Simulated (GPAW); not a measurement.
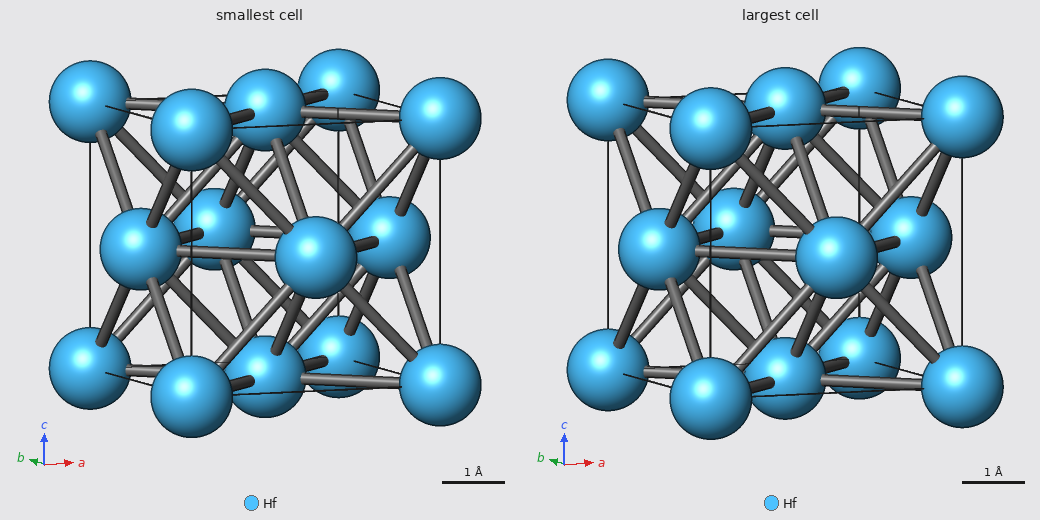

Hf, face-centred cubic (Cu type), space group Fm-3m (No. 225), relaxed (cell and atoms, zero pressure) with five choices of dispersion term on top of PBEsol; the smallest and the largest of the relaxed conventional cells are drawn to one scale (sticks follow a distance rule). The start was a structure as deposited in the Crystallography Open Database. This isn't the form of Hf at room conditions, which is hcp.

Alike in all runs: GPAW 26.7.0; functional PBEsol; potentials PAW data sets generated in the run's folder for this functional; cutoff 600 eV; k mesh 10 × 10 × 10 on the run's cell of 1 atom; occupations fermi-dirac, width 0.05 eV; no spin polarisation; no spin-orbit coupling. All runs are metallic.

| level | volume (Å³/atom) | a (Å) |
| --- | --- | --- |
| D3(BJ)-ATM | 20.98 | 4.378 |
| none | 21.64 | 4.424 |
| D3(BJ) | ? | ? |
| D4 | 21.47 | 4.412 |
| D3 | 21.00 | 4.380 |

### Fill in the row of D3(BJ).

Volume 20.88 Å³/atom; a 4.371 Å. That is the smallest volume of all.

### Order the levels by the relaxed volume, smallest first.

D3(BJ) (20.88 Å³/atom), D3(BJ)-ATM (20.98 Å³/atom), D3 (21.00 Å³/atom), D4 (21.47 Å³/atom), none (21.64 Å³/atom). Rows within a few tenths of a per cent can't be told apart.

Caveat: the grids may change between steps; pairwise dispersion terms can overbind metals strongly; spin-orbit coupling is left out, which matters for Hf, if less for volumes and forces than for levels.

Cost: 5 timed runs behind this took 26 to 28 s of wall time each (median 28 s), on one thread of Arm Neoverse V2. Of these: PBEsol cell relaxation, 26 s; PBEsol+D3 cell relaxation, 27 s; PBEsol+D4 cell relaxation, 28 s; PBEsol+D3(BJ) cell relaxation, 28 s. Each time covers all that its run computed. The hosts were shared with other jobs, which can slow a run.
